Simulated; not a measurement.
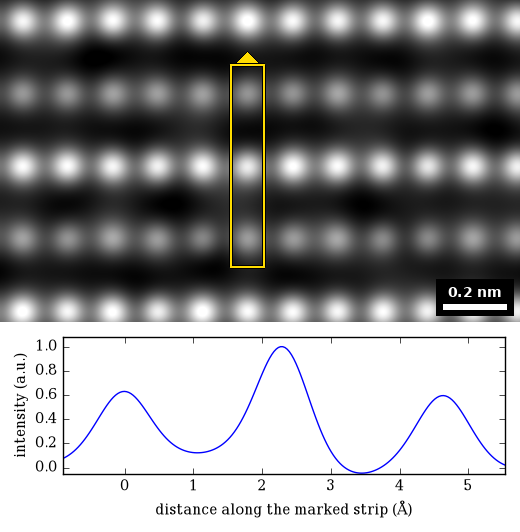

iDPC-like image of TiAl (P-6m2, No. 187) along [210]. Simulated as the projected potential of neutral atoms (B = 0.5 Å²) blurred by a 0.69 Å probe, the thin-sample limit of integrated differential phase contrast. The speckle of an amorphous layer was added. Structure used: coordinates from a relaxation with DFT PBE, scalar-relativistic, plane waves, PAW.

```
Ti Al
1.0
     2.88112    0.00000    0.00000
    -1.44056    2.49512    0.00000
     0.00000    0.00000    4.64864
Ti Al
1 1
Direct
  0.00000 0.00000 0.00000
  0.33333 0.66667 0.50000
```

The curve is the intensity along the marked strip, in the direction of its arrowhead, with zero distance at the first column. Brightness is counted from the darkest point of the image.

### Assign the peaks of the line profile.

| position (Å) | atoms per repeat along the beam | height (% of the highest) |
| --- | --- | --- |
| 0.0 | 1 Al | 55 |
| 2.3 | 1 Ti | 100 |
| 4.6 | 1 Al | 55 |

The PBE cell relaxation behind this (2 atoms in its input) took 18 s (wall time) on one thread (processor not recorded). The program was a development build.
